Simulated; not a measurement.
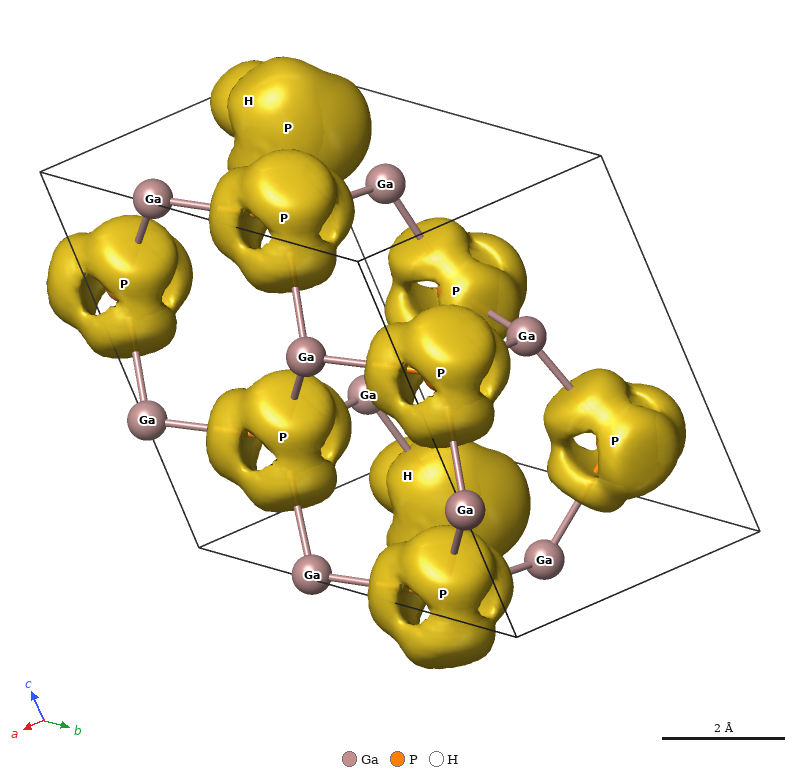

Figure 1: Ga6P6H (cell charge +1, with a compensating background) (cell with a defect). Isosurface of the electron localisation function at 0.75 (yellow), seen at an oblique angle. Core shells and regions of very low density are left out. Sticks mark near contacts.

These are results of DFT PBE, scalar-relativistic, plane waves, PAW, not measurements.

```yaml
crystal:
  lattice:
    - [0.00000, 0.00000, 6.39383]
    - [-5.82165, -3.36113, 0.00000]
    - [5.82165, -3.36113, 0.00000]
  atoms:
    - { symbol: Ga, position: [0.50284, 0.32233, 0.34435] }
    - { symbol: Ga, position: [0.50284, 0.97798, 0.65565] }
    - { symbol: Ga, position: [0.50978, 0.71172, 0.00000] }
    - { symbol: Ga, position: [0.97141, 0.33374, 0.00000] }
    - { symbol: Ga, position: [0.99182, 0.99950, 0.33614] }
    - { symbol: Ga, position: [0.99182, 0.66336, 0.66386] }
    - { symbol: P, position: [0.86928, 0.33076, 0.33540] }
    - { symbol: P, position: [0.86928, 0.99536, 0.66460] }
    - { symbol: P, position: [0.87052, 0.66932, 0.00000] }
    - { symbol: P, position: [0.34648, 0.28087, 0.00000] }
    - { symbol: P, position: [0.36368, 0.99129, 0.34135] }
    - { symbol: P, position: [0.36368, 0.64994, 0.65864] }
    - { symbol: H, position: [0.25431, 0.08596, 0.00000] }
```

Where are the electrons localised?

At this value the surface marks out one region around a hydrogen nucleus and six regions on P in which the atom's valence shell and bonds are merged, counted in one cell of 13 atoms. Regions shared between cells count once.

Values along the shortest contacts:
P–H (1.44 Å): the ELF climbs to about 1 towards the hydrogen, as it does in any bond to H: an ordinary covalent bond to hydrogen. Ga–P (2.31 Å): the ELF peaks at about 0.90 in the valence shell of P, 0.9 Å from its nucleus, and is about 0.75 at the midpoint.

Does the calculation give a band gap?

It is gapped, with a Kohn–Sham gap of 1.1 eV on the k-point mesh, an upper bound to the gap of this method.

The PBE relaxation behind this (13 atoms in its input) needed 91 s on 4 threads of Arm Neoverse V1, with a peak memory of 0.69 GiB. Command: `dft run input.yaml --threads 4 --pin off --max-ram 10240MiB --backend cpu --events-out ev --progress --plain --runs-dir out`. The host was shared, and the program was a development build.
